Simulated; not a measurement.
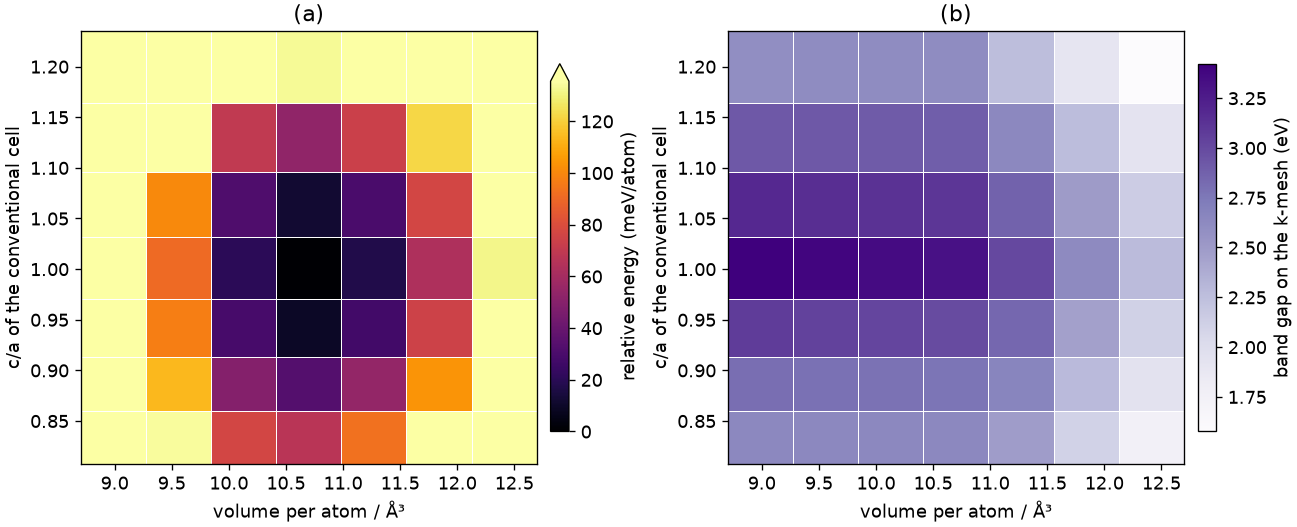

Al3GaN4 (P-43m, No. 215; 8 atoms in the cell). The energy is mapped over volume and the cell's shape. First axis: volume per atom. Second axis: c/a of the conventional cell. Nothing is relaxed (fractional coordinates fixed). The scan uses a 7 × 7 grid. Points are written as (first, second). Energies are in meV/atom, from the lowest grid point. Theory: DFT PBEsol, scalar-relativistic, plane waves, PAW. Settings: cutoff 520 eV, k-mesh 6×6×6, gaussian smearing 0.05 eV, no spin polarisation.

Panel (a) is the energy and panel (b) the computed band gap on the k-mesh on the same grid.

The picture shows one coloured cell a grid point, one colour for all values above the top of the scale.

Question: How does the band gap on the k-mesh vary over the map, and what is it at the lowest grid point?

Answer: It runs from 1.58 eV at (12.41 Å³, 1.200) to 3.42 eV at (8.99 Å³, 1.000). At the lowest grid point, (10.70 Å³, 1.000), it is 3.32 eV.

The run behind this (8 atoms in its input) took 9.4 min of wall time on 2 threads of Arm Neoverse N1. The command was `dft run input.yaml --threads 2 --pin off --max-ram 4096MiB --backend cpu --events-out ev --progress --plain --runs-dir out`. The host was shared, so the time is rough. The program was a development build.
